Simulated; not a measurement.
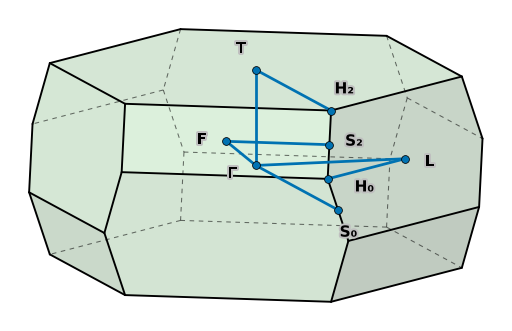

For Ca₂AsI, the end point of a relaxation with DFT, PBEsol, plane waves, PAW: the figure shows the first Brillouin zone with its special points and a band path. Symmetry computed with spglib at a tolerance of 0.002 Å; standard conventional cell.

Labels and path follow the convention of Hinuma et al. (2017), as computed by seekpath.

**Which Bravais lattice has this zone?**

A rhombohedral lattice (hR; extended symbol hR1). The zone is a truncated octahedron in its combinatorial type: 14 faces (6 with 4 edges, 8 with 6 edges), 36 edges, 24 vertices.

**In which order does the conventional band path visit the special points?**

Γ–T–H₂ | H₀–L–Γ–S₀ | S₂–F–Γ

The PBEsol relaxation behind this (4 atoms in its input) needed 21 s on 2 threads (processor not recorded). The program was a development build.
